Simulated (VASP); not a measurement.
**A series of single points on HfN**

System: HfN (Fm-3m, 2 atoms in the cell).
Method: Kohn-Sham DFT of a periodic cell, PBEsol, VASP PAW PBE potentials, recommended, no spin polarisation (VASP 6.6.1).

The 7 runs differ only in the geometry, by an even scaling of the cell at fixed fractional positions. The structure derives from an entry of the Crystallography Open Database.

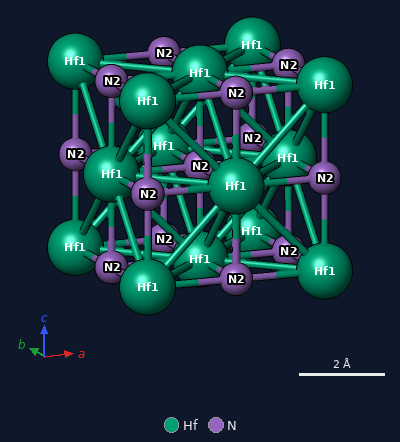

Figure 1. The structure of run 4 (ball-and-stick view of the cell 4 times as large as that of the calculation, set on its symmetry axes, seen slightly off an axis; atoms are numbered from 1 in the order of the input).

**INCAR of run 4**
```
ALGO = Normal
EDIFF = 1E-7
ENCUT = 520
GGA = PS
ISIF = 2
ISMEAR = -1
LASPH = T
LCHARG = F
LREAL = F
LWAVE = F
NBANDS = 14
NELM = 80
PREC = Accurate
SIGMA = 0.05
```

**KPOINTS of run 4**
```
k-points
0
Gamma
  10 10 10
```

**POSCAR of run 4**
```
HfN
1.0
    0.0000000000      2.2560000000      2.2560000000
    2.2560000000      0.0000000000      2.2560000000
    2.2560000000      2.2560000000      0.0000000000
Hf N
1 1
Direct
    0.0000000000      0.0000000000      0.0000000000
    0.5000000000      0.5000000000      0.5000000000
```

Command:
```bash
cat potpaw_PBE.64/Hf_pv/POTCAR potpaw_PBE.64/N/POTCAR > POTCAR
mpirun -np 1 vasp_std > vasp.out
```

Run 2 differs from it as follows:
```diff
-    0.0000000000      2.2560000000      2.2560000000
-    2.2560000000      0.0000000000      2.2560000000
-    2.2560000000      2.2560000000      0.0000000000
+    0.0000000000      2.2255097759      2.2255097759
+    2.2255097759      0.0000000000      2.2255097759
+    2.2255097759      2.2255097759      0.0000000000
```

**Results, with one run withheld**

```tsv
run	volume per atom (Å³)	free energy per atom, from the lowest run given (meV)	pressure (GPa)
1	10.793	24.08	15.35
2	11.023	?	?
3	11.252	0.00	1.71
4	11.482	1.60	−4.07
5	11.712	11.07	−9.26
6	11.941	27.61	−13.93
7	12.171	50.46	−18.11
```

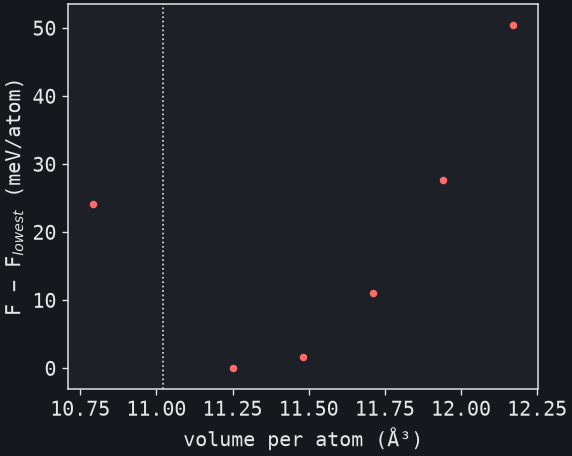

Figure 2. Free energy per atom of the runs given; the dotted line marks run 2.

Fit the runs given and predict run 2.

A cubic polynomial in V^(−2/3) (the Birch–Murnaghan form), fitted to the 6 runs given, misses them by at most 0.03 meV per atom. With x = V^(−2/3) − 0.19578 Å⁻², it reads F = 3.4115 − 2992 x + 5.8485e+05 x² + 5.5102e+05 x³ (meV per atom). At run 2 it gives 7.13 meV per atom, and the run itself gives 7.16. The slope of the fit gives a pressure −dF/dV of 8.27 GPa there, and the run prints 8.16 GPa. The two needn't agree exactly: the fit is approximate, and the printed stress carries an error of its own. The fit has its minimum at 11.322 Å³ per atom, where V d²F/dV² gives 291 GPa: the bulk modulus at this level, since symmetry fixes the shape and the positions.

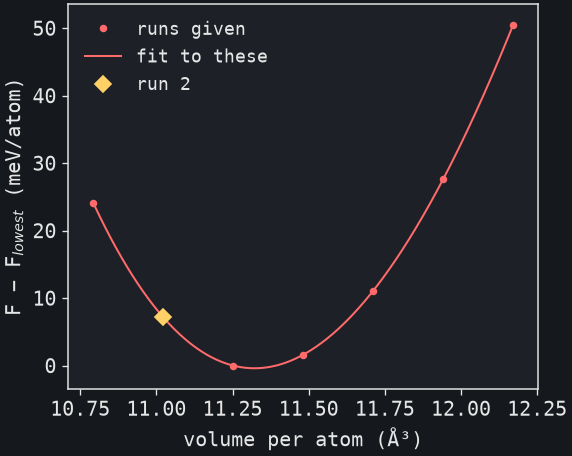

Figure 3. The fit and the withheld run.

**OSZICAR and lines of OUTCAR (run 2)**
```
N       E                     dE             d eps       ncg     rms          rms(c)
DAV:   1     0.377420194844E+02    0.37742E+02   -0.78326E+03  1316   0.101E+03
DAV:   2    -0.238013540439E+02   -0.61543E+02   -0.57634E+02  1696   0.238E+02
DAV:   3    -0.256993280691E+02   -0.18980E+01   -0.18917E+01  1562   0.349E+01
DAV:   4    -0.257053203166E+02   -0.59922E-02   -0.59917E-02  1534   0.228E+00
DAV:   5    -0.257053531607E+02   -0.32844E-04   -0.32843E-04  1556   0.145E-01    0.549E+01
DAV:   6    -0.230750766183E+02    0.26303E+01   -0.70664E+00  1502   0.211E+01    0.451E+01
DAV:   7    -0.230016082061E+02    0.73468E-01   -0.44302E-01  1640   0.577E+00    0.265E+01
DAV:   8    -0.229778988938E+02    0.23709E-01   -0.78460E-02  1592   0.241E+00    0.476E+00
DAV:   9    -0.229742245855E+02    0.36743E-02   -0.10329E-02  1568   0.810E-01    0.192E+00
DAV:  10    -0.229741134017E+02    0.11118E-03   -0.97152E-04  1756   0.293E-01    0.451E-01
DAV:  11    -0.229740774894E+02    0.35912E-04   -0.80231E-05  1588   0.897E-02    0.752E-02
DAV:  12    -0.229740765634E+02    0.92602E-06   -0.68234E-06  1682   0.222E-02    0.293E-02
DAV:  13    -0.229740762744E+02    0.28895E-06   -0.17279E-07  1334   0.393E-03    0.138E-03
DAV:  14    -0.229740762222E+02    0.52231E-07   -0.18502E-08  1000   0.125E-03
   1 F= -.22974076E+02 E0= -.22970973E+02  d E =-.620730E-02
[... from OUTCAR:]
  free energy    TOTEN  =       -22.97407622 eV
  energy without entropy =      -22.96786893  energy(sigma->0) =      -22.97097257
 E-fermi :   8.6345     XC(G=0): -13.1296     alpha+bet :-16.0452
  free  energy   TOTEN  =       -22.9740762222 eV
  energy  without entropy=      -22.9678689254  energy(sigma->0) =      -22.97097257
```

Notes: Spin–orbit coupling is left out, which matters for Hf. The cell holds an odd number of electrons but the run has no spin polarisation.

Wall-clock times with 2 atoms in the input: PBEsol equation of state (5 runs), 6.9 to 8.9 s each; PBEsol single point, 9.8 s. They ran on one MPI rank of Intel Xeon 6975P-C (Granite Rapids). The times give a sense of scale, and aren't a controlled comparison. The hosts were shared, so the times are rough.
